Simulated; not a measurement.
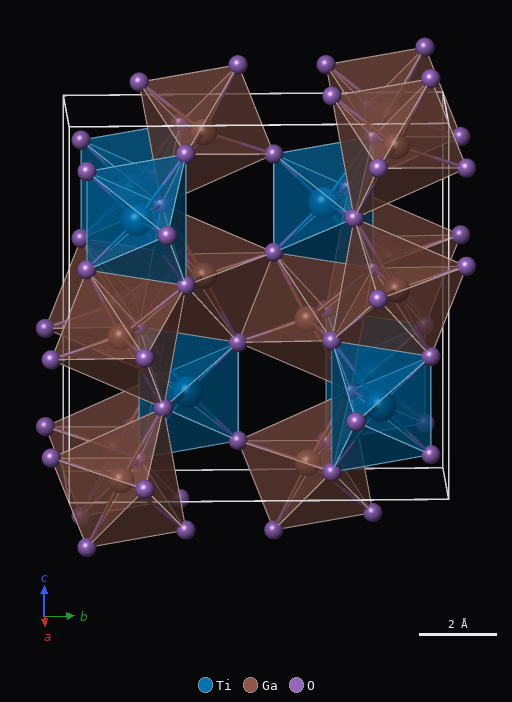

The structure (polyhedral view of the cell 2 times as large as that of the calculation, set on its symmetry axes, seen at an oblique angle; polyhedra are completed across the faces of the cell).

## Field-gradient calculation, with input and output: TiGa2O5

The run: field-gradient calculation of TiGa2O5 (Cmcm, 16 atoms in the cell). Method and program: DFT, PBE, plane-wave PAW, default files, scalar-relativistic, no spin polarisation.

The structure derives from a Materials Project entry. Figures and captions count atoms from 1; the log counts them from 0 in places.

**Input**
```yaml
crystal:
  lattice:
    - [1.830509, -4.967455, 0.0]
    - [1.830509, 4.967455, 0.0]
    - [0.0, 0.0, 10.088812]
  atoms:
    - { symbol: Ti, position: [0.820781, 0.179219, 0.75] }
    - { symbol: Ti, position: [0.179219, 0.820781, 0.25] }
    - { symbol: Ga, position: [0.863231, 0.136769, 0.440919] }
    - { symbol: Ga, position: [0.863231, 0.136769, 0.059081] }
    - { symbol: Ga, position: [0.136769, 0.863231, 0.940919] }
    - { symbol: Ga, position: [0.136769, 0.863231, 0.559081] }
    - { symbol: O, position: [0.952969, 0.047031, 0.880742] }
    - { symbol: O, position: [0.952969, 0.047031, 0.619258] }
    - { symbol: O, position: [0.307594, 0.692406, 0.075427] }
    - { symbol: O, position: [0.307594, 0.692406, 0.424573] }
    - { symbol: O, position: [0.751301, 0.248699, 0.25] }
    - { symbol: O, position: [0.248699, 0.751301, 0.75] }
    - { symbol: O, position: [0.692406, 0.307594, 0.924573] }
    - { symbol: O, position: [0.692406, 0.307594, 0.575427] }
    - { symbol: O, position: [0.047031, 0.952969, 0.380742] }
    - { symbol: O, position: [0.047031, 0.952969, 0.119258] }
kpoints:
  mp_grid: { grid: [7, 7, 3] }
scf:
  occupations: { method: fermi_dirac, width: 0.02 }
hamiltonian:
  xc: pbe
  pseudopotentials: { kind: paw }
output:
  forces: true
  stress: true
  populations: true
  efg:
    quadrupole_moments_barn: { Ti: 0.247, Ga: 0.107, O: -0.02558 }
    contact_densities: true
```

Run on 1 thread of Intel Xeon @ 2.90GHz (Ice Lake), 192 GiB of memory available, shared host.

Command:
```bash
dft run input.yaml --threads 1 --pin off --max-ram 2560MiB --backend cpu --events-out ev --progress --plain --runs-dir out
```

**Log**
```
Engine: dft, x86_64-unknown-linux-gnu
Pseudopotentials: kind: paw
Pseudopotential: Ti, paw, valence charge 12, recommended cutoff 420 eV (normal), Ti.paw
Pseudopotential: Ga, paw, valence charge 13, recommended cutoff 420 eV (normal), Ga.paw
Pseudopotential: O, paw, valence charge 6, recommended cutoff 420 eV (normal), O.paw
Functional definition: PBE
  parameter kappa = 0.804
  parameter beta = 0.06672455060314922
  exchange = pbe_x(kappa = kappa, mu = beta*pi^2/3)
  correlation = pbe_c(beta = beta)
Crystal: 16 atoms, lattice volume = 183.475 Å³
Basis set: ecut = 420 eV, 3575 PW (Γ), exchange–correlation on 72×72×144 points (8 copies of the dense FFT grid, shifted against one another)
Bands: 84, of which v1, the nominal top of the filled ones, is band 68 counted from 1 (67 counted from 0)
Symmetry: 8 space group operations
Space group: Cmcm (ITA 63), of the structure as read, at distance tolerance 5.7e-5 Å
k-points: 32 of 147
Non-local potential: Ti, projectors of the file, l = 0: 3, l = 1: 2, l = 2: 3, l = 3: 1
Non-local potential: Ga, projectors of the file, l = 0: 2, l = 1: 2, l = 2: 3, l = 3: 1
Non-local potential: O, projectors of the file, l = 0: 2, l = 1: 2, l = 2: 1
PAW form: soft (Blöchl's): semilocal exchange-correlation on the pseudo side does not see the compensation charge
PAW one-centre angular grid: Ti, 590 points (default); XC on 64 Gauss nodes
PAW one-centre angular grid: Ga, 590 points (default); XC on 64 Gauss nodes
PAW one-centre angular grid: O, 110 points (default); XC on 64 Gauss nodes
Initial density: superposition of atomic densities (neutral atoms: chi_scale 0, normalization atom), corrected by the library's trained network
Initial wavefunctions: pseudopotential atomic-orbital guess
Functional: x = pbe(κ = 0.804, μ = 0.2195149727645171), c = pbe(β = 0.06672455060314922)
SCF iter   1: F=—  HF=-25817.003302 eV  |F-HF|=—  |Δ(HF+E_count)|=         —  Δρ=3.24e-3  dr2=1.11e-2  ethr=1.77e-3  ⟨swp⟩=6.0  Hψ=10317  notcnv=0  defer=88
preconditioner: auto → Resta (q_TF=auto, 2.595 Å⁻¹)  ε∞=4.9  [insulator: Δε(μ)=2.847 eV  Ē_g=16.047 eV  σ=0.020 eV  W_gap=1.00  n_scr=48 (ndim 8)  ℏωp=31.5 eV  f_vac=0.113  D(μ)=0.00/eV (n_scr^D=0)  ε∞_Penn≈4.9]
SCF iter   2: F=—  HF=-25817.004782 eV  |F-HF|=—  |Δ(HF+E_count)|=   1.48e-3  Δρ=1.77e-3  dr2=2.37e-3  ethr=8.18e-6  ⟨swp⟩=2.0  Hψ=4077  notcnv=0  defer=347
SCF iter   3: F=—  HF=-25817.005699 eV  |F-HF|=—  |Δ(HF+E_count)|=   9.17e-4  Δρ=8.61e-4  dr2=8.56e-4  ethr=1.74e-6  ⟨swp⟩=2.0  Hψ=3978  notcnv=0  defer=347
SCF iter   4: F=—  HF=-25817.006103 eV  |F-HF|=—  |Δ(HF+E_count)|=   4.05e-4  Δρ=2.90e-4  dr2=1.51e-4  ethr=6.30e-7  ⟨swp⟩=2.0  Hψ=3728  notcnv=0  defer=347
SCF iter   5: F=—  HF=-25817.006104 eV  |F-HF|=—  |Δ(HF+E_count)|=   1.38e-7  Δρ=1.04e-4  dr2=1.71e-5  ethr=1.11e-7  ⟨swp⟩=2.0  Hψ=4084  notcnv=0  defer=347
SCF iter   6: F=—  HF=-25817.006275 eV  |F-HF|=—  |Δ(HF+E_count)|=   1.71e-4  Δρ=3.63e-5  dr2=2.74e-6  ethr=1.25e-8  ⟨swp⟩=2.0  Hψ=3420  notcnv=0  defer=347
SCF iter   7: F=—  HF=-25817.006278 eV  |F-HF|=—  |Δ(HF+E_count)|=   3.01e-6  Δρ=2.43e-5  dr2=1.04e-6  ethr=2.01e-9  ⟨swp⟩=2.0  Hψ=4238  notcnv=0  defer=347
SCF iter   8: F=-25817.006278 eV  HF=-25817.006278 eV  |F-HF|=1.36e-7  |Δ(HF+E_count)|=   3.53e-7  Δρ=6.28e-6  dr2=8.59e-8  ethr=7.35e-11  ⟨swp⟩=10.0  Hψ=13556  notcnv=0
SCF 1 converged in 8 iterations: F = -25817.006278 eV  dr2 = 8.59e-8
  greatest PAW one-centre occupation: 0.999 electrons in one spin orbital (limit 2), on the Ti atom at site 1 (counted from 0), in its partial waves of l = 0
SCF converged after 8 iterations
Free energy (F): -25817.006278 eV
Harris-Foulkes:  -25817.006278 eV  (|F-HF|=1.36e-7)
Internal energy: -25817.006278 eV  (E = F + TS)
E sigma→0 (E₀):  -25817.006278 eV
Fermi energy:    8.386833 eV
--- Per-component energies (eV) ---
  E_band       = -655.495462
  E_kinetic    = 2760.841234
  E_local      = -13716.238776  (includes V_loc(G=0)·N_el)
  E_nonlocal   = 2220.253649
  E_hartree    = 5948.499509
  E_xc         = -1202.156504
  E_vxc        = -1410.291938  (∫ρ·V_xc dr)
  E_paw        = -11668.455225  (= ΣΔE_a)
  E_vpaw       = -2407.071783  (= ΣTr[D̂ρ^β])
  E_aug_tail   = 0.024732  (compensation charges beyond the density's cutoff)
  E_ewald      = -10159.774896
  E_smearing   = -0.000000  (= −TS)
  E_closure    = 0.000000  (closes the sum)
  Σ components = -25817.006278   (vs F -25817.006278, Δ=0.00e0)
--- Forces (eV/Å), atoms counted from 1 ---
  atom   1  Ti     0.00000000    -0.04722454     0.00000000
  atom   2  Ti     0.00000000     0.04722454     0.00000000
  atom   3  Ga     0.00000000     0.00650437     0.06568548
  atom   4  Ga     0.00000000     0.00650437    -0.06568548
  atom   5  Ga     0.00000000    -0.00650437     0.06568548
  atom   6  Ga     0.00000000    -0.00650437    -0.06568548
  atom   7  O     -0.00000000     0.03549840    -0.00730854
  atom   8  O     -0.00000000     0.03549840     0.00730854
  atom   9  O     -0.00000000     0.04055162     0.04749391
  atom  10  O     -0.00000000     0.04055162    -0.04749391
  atom  11  O      0.00000000     0.15286520     0.00000000
  atom  12  O      0.00000000    -0.15286520     0.00000000
  atom  13  O     -0.00000000    -0.04055162    -0.04749391
  atom  14  O     -0.00000000    -0.04055162     0.04749391
  atom  15  O      0.00000000    -0.03549840    -0.00730854
  atom  16  O      0.00000000    -0.03549840     0.00730854
  max |Σ_I F_I| component: 4.16e-17 eV/Å
--- Stress (GPa, compression-positive) ---
       -0.364535       0.000000       0.000000
        0.000000       0.098162       0.000000
        0.000000       0.000000      -0.048859
  P = ⅓ Tr σ = -0.1051 GPa (-1.051 kbar)
--- PAW observables at the nuclei: V_zz in 10²¹ V/m², potentials from the cell's mean, atoms counted from 1 ---
  atom   1  Ti V_zz =    -0.641367   η = 0.5192   by run symmetry: allowed   C_q = -3.8305 MHz
            electrostatic potential = -2526.108847 V   contact ρ = 56792.170228 e/Å³
  atom   2  Ti V_zz =    -0.641367   η = 0.5192   by run symmetry: allowed   C_q = -3.8305 MHz
            electrostatic potential = -2526.108847 V   contact ρ = 56792.170228 e/Å³
  atom   3  Ga V_zz =    -5.616043   η = 0.9185   by run symmetry: allowed   C_q = -14.5301 MHz
            electrostatic potential = -4131.646408 V   contact ρ = 187382.567810 e/Å³
  atom   4  Ga V_zz =    -5.616043   η = 0.9185   by run symmetry: allowed   C_q = -14.5301 MHz
            electrostatic potential = -4131.646408 V   contact ρ = 187382.567810 e/Å³
  atom   5  Ga V_zz =    -5.616043   η = 0.9185   by run symmetry: allowed   C_q = -14.5301 MHz
            electrostatic potential = -4131.646408 V   contact ρ = 187382.567810 e/Å³
  atom   6  Ga V_zz =    -5.616043   η = 0.9185   by run symmetry: allowed   C_q = -14.5301 MHz
            electrostatic potential = -4131.646408 V   contact ρ = 187382.567810 e/Å³
  atom   7  O  V_zz =    -3.713761   η = 0.8286   by run symmetry: allowed   C_q = +2.2970 MHz
            electrostatic potential = -623.689887 V   contact ρ = 2157.352612 e/Å³
  atom   8  O  V_zz =    -3.713761   η = 0.8286   by run symmetry: allowed   C_q = +2.2970 MHz
            electrostatic potential = -623.689887 V   contact ρ = 2157.352612 e/Å³
  atom   9  O  V_zz =    +5.886186   η = 0.2441   by run symmetry: allowed   C_q = -3.6407 MHz
            electrostatic potential = -623.739671 V   contact ρ = 2157.002491 e/Å³
  atom  10  O  V_zz =    +5.886186   η = 0.2441   by run symmetry: allowed   C_q = -3.6407 MHz
            electrostatic potential = -623.739671 V   contact ρ = 2157.002491 e/Å³
  atom  11  O  V_zz =    -1.988046   η = 0.7809   by run symmetry: allowed   C_q = +1.2296 MHz
            electrostatic potential = -623.505563 V   contact ρ = 2157.563803 e/Å³
  atom  12  O  V_zz =    -1.988046   η = 0.7809   by run symmetry: allowed   C_q = +1.2296 MHz
            electrostatic potential = -623.505563 V   contact ρ = 2157.563803 e/Å³
  atom  13  O  V_zz =    +5.886186   η = 0.2441   by run symmetry: allowed   C_q = -3.6407 MHz
            electrostatic potential = -623.739671 V   contact ρ = 2157.002491 e/Å³
  atom  14  O  V_zz =    +5.886186   η = 0.2441   by run symmetry: allowed   C_q = -3.6407 MHz
            electrostatic potential = -623.739671 V   contact ρ = 2157.002491 e/Å³
  atom  15  O  V_zz =    -3.713761   η = 0.8286   by run symmetry: allowed   C_q = +2.2970 MHz
            electrostatic potential = -623.689887 V   contact ρ = 2157.352612 e/Å³
  atom  16  O  V_zz =    -3.713761   η = 0.8286   by run symmetry: allowed   C_q = +2.2970 MHz
            electrostatic potential = -623.689887 V   contact ρ = 2157.352612 e/Å³
--- Band table (eV; the first three rows and the last of 32) ---
  k-point 0: bands = ["-49.3011", "-49.3011", "-25.6126", "-25.6113", "-25.5918", "-25.5918", "-25.4862", "-25.4862", "-11.2807", "-10.8414", "-10.4218", "-9.8933", "-9.8625", "-9.8554", "-9.6528", "-9.6318", "-9.5398", "-9.4392", "-5.7498", "-5.6924", "-5.6888", "-5.6873", "-5.6610", "-5.6556", "-5.6542", "-5.6361", "-5.5952", "-5.5859", "-5.5516", "-5.5433", "-5.4788", "-5.4755", "-5.2760", "-5.2565", "-5.2270", "-5.1435", "-4.8862", "-4.8116", "1.4231", "2.0534", "2.1243", "2.2826", "2.2976", "2.6476", "3.1018", "3.1855", "3.2516", "3.5645", "3.9383", "4.1913", "4.2463", "4.5834", "4.6759", "4.9761", "4.9969", "5.1619", "5.2156", "5.4072", "5.6952", "5.8368", "5.9403", "6.0243", "6.0555", "6.3962", "6.4774", "6.5201", "6.8476", "6.8938", "9.7773", "10.2827", "10.2880", "10.3814", "10.7759", "11.8567", "11.9703", "12.0506", "12.2763", "12.4769", "12.8661", "13.1747", "13.2228", "14.0193", "14.6449", "15.7885"]
  k-point 1: bands = ["-49.3011", "-49.3011", "-25.6123", "-25.6116", "-25.5918", "-25.5918", "-25.4862", "-25.4862", "-11.2061", "-11.0085", "-10.2382", "-9.9924", "-9.8822", "-9.8613", "-9.6286", "-9.5748", "-9.5552", "-9.4714", "-5.7383", "-5.7102", "-5.6885", "-5.6877", "-5.6597", "-5.6570", "-5.6506", "-5.6416", "-5.5892", "-5.5851", "-5.5495", "-5.5454", "-5.4779", "-5.4762", "-5.2803", "-5.2759", "-5.1954", "-5.1599", "-4.8627", "-4.8264", "1.5202", "1.7909", "2.1806", "2.2712", "2.6042", "2.7022", "2.8660", "3.1055", "3.4188", "3.5184", "3.7857", "3.9452", "4.3885", "4.5562", "4.9123", "4.9275", "5.0165", "5.1420", "5.3509", "5.4122", "5.7232", "5.7935", "6.0331", "6.0489", "6.1068", "6.4126", "6.4271", "6.5982", "6.6086", "6.7708", "9.9406", "10.2502", "10.2839", "10.2866", "11.0928", "11.7387", "11.8854", "11.9422", "12.3073", "12.4089", "12.8628", "12.9019", "13.5915", "13.8916", "15.0101", "15.6092"]
  k-point 2: bands = ["-49.3005", "-49.3005", "-25.6117", "-25.6105", "-25.5909", "-25.5908", "-25.5037", "-25.5037", "-11.1645", "-10.7399", "-10.3312", "-9.8995", "-9.8551", "-9.8227", "-9.6442", "-9.5848", "-9.5322", "-9.4305", "-5.7468", "-5.7056", "-5.7041", "-5.6928", "-5.6806", "-5.6739", "-5.6447", "-5.6364", "-5.5839", "-5.5775", "-5.5621", "-5.5532", "-5.4931", "-5.4925", "-5.2775", "-5.2735", "-5.2378", "-5.1745", "-4.9309", "-4.8731", "1.1809", "1.4762", "1.9993", "2.3005", "2.3454", "2.7449", "2.7822", "2.9371", "3.0227", "3.7846", "4.0688", "4.2293", "4.3338", "4.6042", "4.8634", "4.8673", "5.0770", "5.0868", "5.1816", "5.3217", "5.7623", "5.8769", "6.0078", "6.2300", "6.2750", "6.3996", "6.4317", "6.5797", "6.6850", "6.7891", "9.9046", "10.2191", "10.3764", "10.4418", "11.2677", "11.3683", "11.4566", "12.3151", "12.4933", "12.6607", "12.9678", "13.3428", "13.4502", "14.2049", "14.7966", "16.0840"]
  k-point 31: bands = ["-49.3011", "-49.3011", "-25.6120", "-25.6116", "-25.5926", "-25.5925", "-25.4863", "-25.4862", "-10.9523", "-10.8024", "-10.2252", "-10.1724", "-10.1662", "-9.9650", "-9.6098", "-9.5532", "-9.5500", "-9.4831", "-5.7297", "-5.7279", "-5.7133", "-5.7059", "-5.6949", "-5.6665", "-5.6120", "-5.6085", "-5.5880", "-5.5819", "-5.5426", "-5.5394", "-5.4859", "-5.4847", "-5.4450", "-5.4386", "-5.2355", "-5.1632", "-4.7625", "-4.7607", "1.9474", "2.0150", "2.5647", "2.6957", "2.8515", "2.9553", "3.1520", "3.2186", "3.4794", "3.5691", "3.8072", "3.9634", "4.0714", "4.2512", "4.5471", "4.7966", "4.8163", "5.1242", "5.1331", "5.2262", "5.5744", "5.8410", "6.0079", "6.0154", "6.1209", "6.1324", "6.1525", "6.3023", "6.4131", "6.6964", "10.1074", "10.1812", "10.2780", "10.3760", "11.7754", "11.9147", "11.9273", "11.9679", "12.2597", "12.5002", "13.0147", "13.1544", "13.6090", "13.7146", "15.0702", "15.5363"]
--- Löwdin populations: 16 sites ---
  site symbol       q [e]
     0     Ti     10.5349
     1     Ti     10.5349
     2     Ga     12.0029
     3     Ga     12.0029
     4     Ga     12.0029
     5     Ga     12.0029
     6      O      6.6108
     7      O      6.6108
     8      O      6.6818
     9      O      6.6818
    10      O      6.6425
    11      O      6.6425
    12      O      6.6818
    13      O      6.6818
    14      O      6.6108
    15      O      6.6108
  spilling = 0.003406 (of n_electrons = 136.000000)
```

**File populations.tsv**
```
# site	symbol	l	j	q
# orbitals = lowdin
# n_electrons = 136.000000
# spilling = 0.003406
0	Ti	0_3S	-	1.893577
0	Ti	0_4S	-	0.395928
0	Ti	1_3P	-	5.982369
0	Ti	2_3D	-	2.262995
1	Ti	0_3S	-	1.893577
1	Ti	0_4S	-	0.395928
1	Ti	1_3P	-	5.982369
1	Ti	2_3D	-	2.262995
2	Ga	0_4S	-	0.745537
2	Ga	1_4P	-	1.267760
2	Ga	2_3D	-	9.989621
3	Ga	0_4S	-	0.745537
3	Ga	1_4P	-	1.267760
3	Ga	2_3D	-	9.989621
4	Ga	0_4S	-	0.745537
4	Ga	1_4P	-	1.267760
4	Ga	2_3D	-	9.989621
5	Ga	0_4S	-	0.745537
5	Ga	1_4P	-	1.267760
5	Ga	2_3D	-	9.989621
6	O	0_2S	-	1.692078
6	O	1_2P	-	4.918755
7	O	0_2S	-	1.692078
7	O	1_2P	-	4.918755
8	O	0_2S	-	1.686675
8	O	1_2P	-	4.995117
9	O	0_2S	-	1.686675
9	O	1_2P	-	4.995117
10	O	0_2S	-	1.729758
10	O	1_2P	-	4.912696
11	O	0_2S	-	1.729758
11	O	1_2P	-	4.912696
12	O	0_2S	-	1.686675
12	O	1_2P	-	4.995117
13	O	0_2S	-	1.686675
13	O	1_2P	-	4.995117
14	O	0_2S	-	1.692078
14	O	1_2P	-	4.918755
15	O	0_2S	-	1.692078
15	O	1_2P	-	4.918755
```

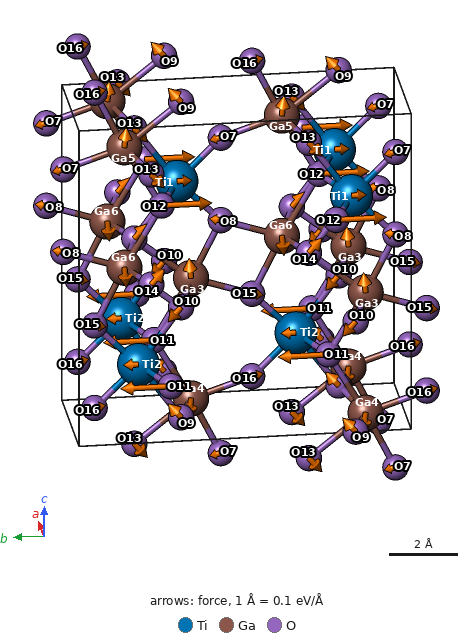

Forces on the atoms as orange arrows (ball-and-stick view of the cell 2 times as large as that of the calculation, set on its symmetry axes, seen at an oblique angle; bonded neighbours outside the cell are drawn too; atoms are numbered from 1 in the order of the input). The largest act on O11, O12 (0.15 eV/Å); all 4 Ga atoms (0.07 eV/Å); O9, O10, O13, O14 (0.06 eV/Å); Ti1, Ti2 (0.05 eV/Å). The geometry is not a stationary point of this energy.

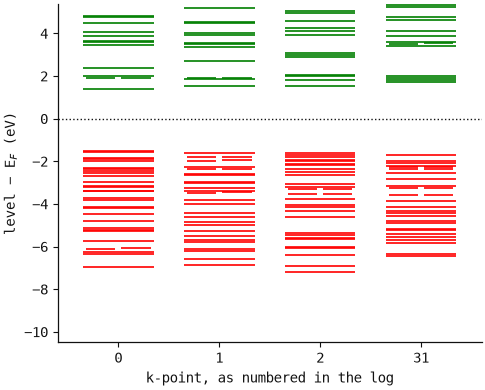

Kohn–Sham levels near the Fermi level (dotted) at the few k-points that the log prints; levels within 0.02 eV of each other stand side by side. Among these points the highest filled and lowest empty levels are 2.88 eV apart; the gap on the full mesh, 2.81 eV, has an edge at a point that isn't printed.

**Results in brief**

```json
{"quantity": "outcome", "value": "converged"}
{"quantity": "space group (tolerance 0.01 Å)", "value": "Cmcm (63)"}
{"quantity": "electrons treated", "value": "136"}
{"quantity": "free energy", "value": "−25817.0063 eV"}
{"quantity": "Fermi energy", "value": "8.387 eV"}
{"quantity": "gap on the k-point mesh", "value": "2.81 eV"}
{"quantity": "pressure", "value": "−0.11 GPa"}
{"quantity": "field gradient V_zz (10²¹ V/m²)", "value": "Ti −0.64, Ti −0.64, Ga −5.62, Ga −5.62, Ga −5.62, Ga −5.62, O −3.71, O −3.71 (the first 8 of 16 sites)"}
{"quantity": "largest force (length of the vector)", "value": "0.153 eV/Å"}
{"quantity": "wall time", "value": "35 s"}
{"quantity": "peak memory", "value": "0.79 GiB"}
```
